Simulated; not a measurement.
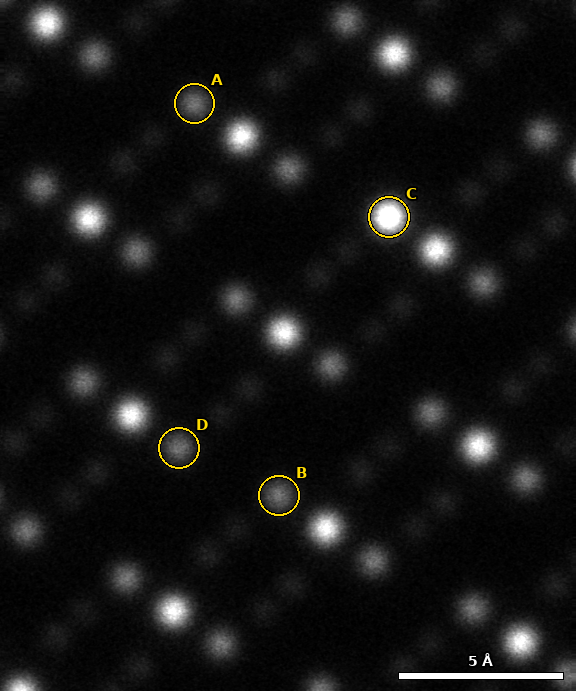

Z-contrast image of CoC₂S₂N₂ (C2/m, No. 12) along [010]. The image is simulated as a sum over atoms of Z^1.7, blurred by a 0.75 Å probe (no channelling). The probe carries 25 % of its weight in a tail 2.5 times as wide. Shot noise and a slight drift were added.

The sample is 1 repeat (3.7 Å) thick. One point defect was put into the perfect crystal, without relaxing the atoms around it. Brightness is counted from the darkest point of the image. Host structure: the geometry given to an electronic-structure calculation, possibly off equilibrium.

Question: Which ringed column holds the defect, and does it scatter more or less than its equals?

Answer: C; it scatters more. The column holds 1 atom (S) through the sample, and one S atom is replaced by Se, so its peak rises to about 360 % of that of its equals.

Run time: the run behind this (7 atoms in its input) needed 12 s of wall time on 2 threads (processor not recorded). The program was a development build.
